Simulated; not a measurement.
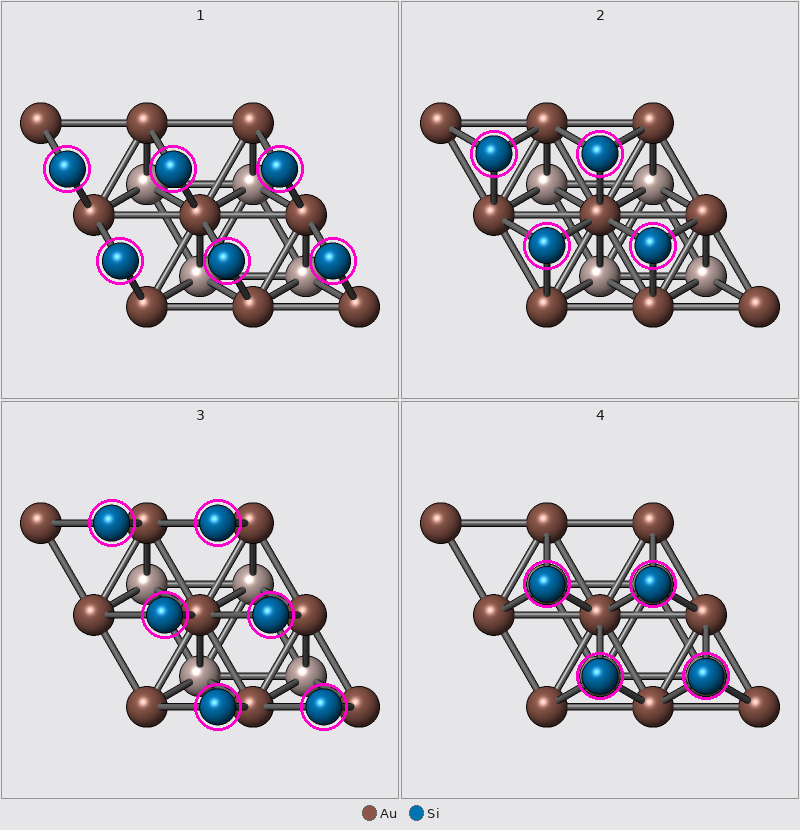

Si on an Au(001) slab cut from the P6_3/mmc phase, its upper half relaxed before the scan (4 atoms of substrate and one adsorbate in a 1 × 1 cell). Si is moved over the surface cell; relaxed at each place: the height of the adsorbate's atoms; substrate rigid; the origin of the map has the adsorbate above Au4. Places are given modulo a cell vector. The map is drawn in real space over the plane of the surface. The grid has 6 × 6 points; 10 points were computed and 26 follow by symmetry. Energies: meV, counted from the lowest grid point. With one adsorbate in each 1 × 1 cell, its nearest image is 2.9 Å away, so neighbouring adsorbates interact. Theory: DFT PBE, scalar-relativistic, plane waves, PAW. Settings: cutoff 420 eV, k-mesh 9×9×1, gaussian smearing 0.1 eV, no spin polarisation.

The numbered pictures are structures from this grid. Rings mark the moved atoms.

Which is the most stable, and how do the others follow?

Answer. 2, at a threefold hollow, (2/6, 4/6) of the cell vectors: 0 meV; 4, at a threefold hollow over a second-layer Au atom, (4/6, 2/6) of the cell vectors: 10 meV; 1, at a bridge site between two Au atoms, (0/6, 3/6) of the cell vectors: 33 meV; 3, at (4/6, 0/6) of the cell vectors [nearest 1 Au at 2.49 Å]: 62 meV.

The map, with the structures marked:

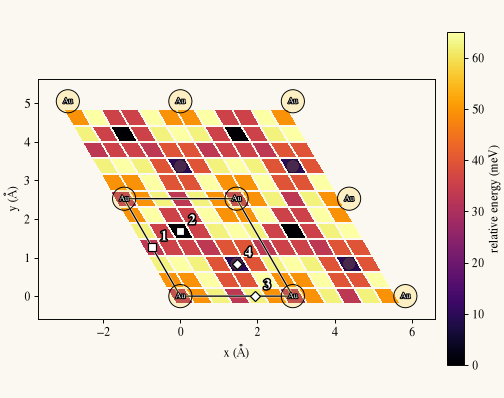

The picture shows one coloured cell a grid point, labelled circles for the atoms of the top layer and small ones for the second layer, the outline of one cell of the 2 × 2 shown.

The run behind this (5 atoms in its input) took 11 min of wall time on one thread of Arm Neoverse V1. The command was `dft run input.yaml --threads 1 --pin off --max-ram 3072MiB --backend cpu --events-out ev --progress --plain --runs-dir out`. The host was shared, and the program was a development build.
